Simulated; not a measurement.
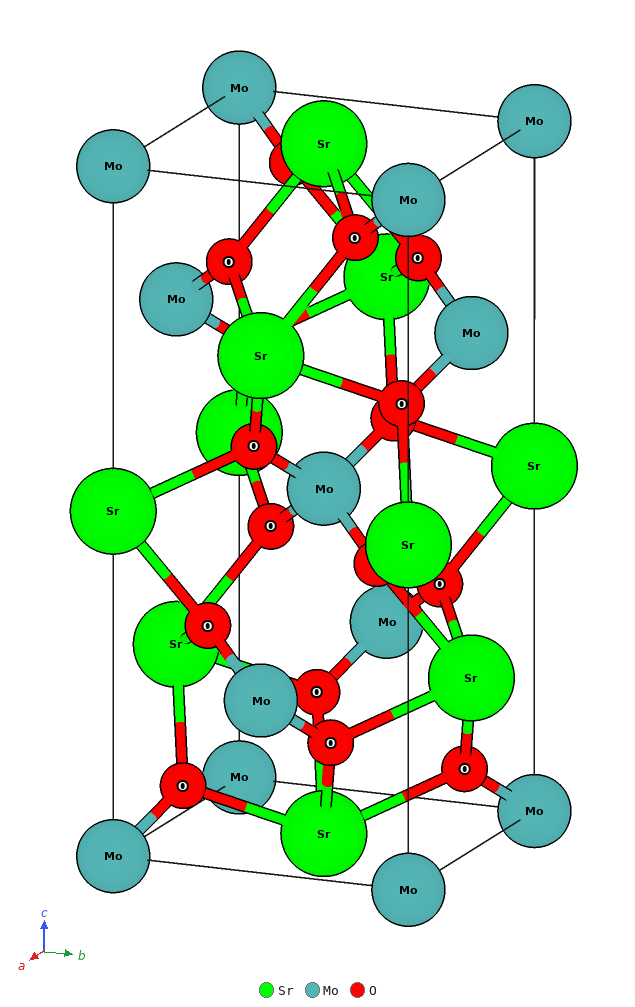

Shown here is a ball-and-stick view of the crystal, taken slightly off an axis. One conventional unit cell is framed, with atoms on its boundary repeated. Cell: a = 5.35 Å, b = 5.35 Å, c = 11.93 Å, α = 90.00°, β = 90.00°, γ = 90.00°.

Provenance: a structure as deposited in the Crystallography Open Database, scaled to 97.8 % of the listed volume; not relaxed. The program was used for an electronic-structure calculation on it.

### Notes on the structure:

The formula is SrMoO$_{4}$. Its lattice is body-centred tetragonal, its space group I4_1/a (No. 88). Atoms per cell: 24 (4 Sr, 4 Mo, 16 O). Each Sr atom is coordinated by eight O at about 2.6 Å. Mo is coordinated by four O in a tetrahedral arrangement at about 1.8 Å. The neighbours of O are two Sr and one Mo (about 2.6 Å to Sr, 1.8 Å to Mo). With all bonds counted the structure is a three-dimensional framework. Leaving out the bonds to Sr, what remains is separate MoO4 groups.

The numbers come from DFT, PAW plane waves, r2SCAN, using a cutoff energy of 500 eV, k-points about 0.28 Å⁻¹ apart, Fermi-Dirac smearing of 0.1 eV, no spin polarisation.

### What does the calculation say: metal or gapped?

An insulator at this level, with a gap of 4.34 eV on the k-mesh.

### How charged are the atoms, by the Bader scheme?

Sr +1.69 e; Mo +2.76 e; O -1.11 e.

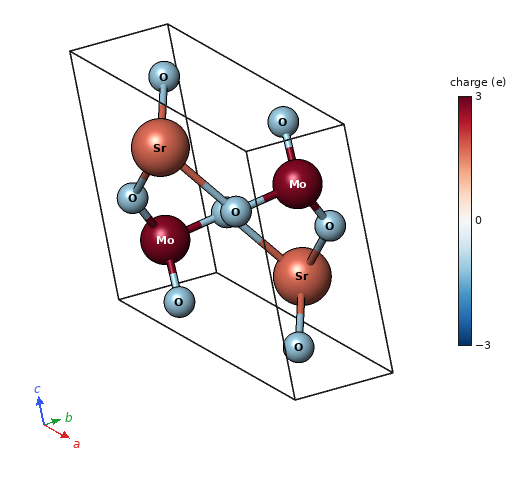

The atoms coloured by those charges. The run's cell of 12 atoms is drawn in a reduced setting, so axes and origin can differ from the first picture.

### Is this the optimised geometry for these settings?

No. The largest force is 0.68 eV/Å, on O. The pressure is 4.9 GPa, so the cell would expand.

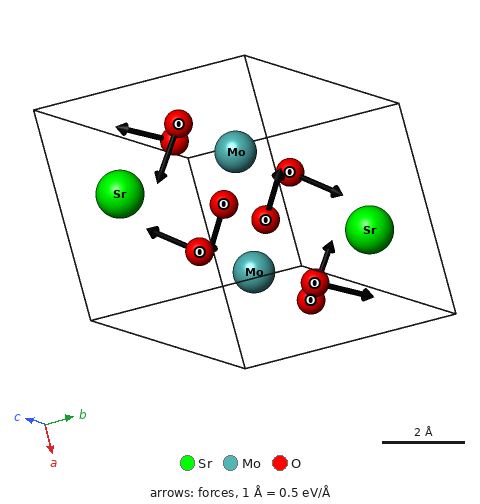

The forces as arrows. The run's cell of 12 atoms is drawn in a reduced setting, so axes and origin can differ from the first picture.

The run behind this (12 atoms in its input) took 2.5 min of wall time on one thread (processor not recorded). The program was a development build.
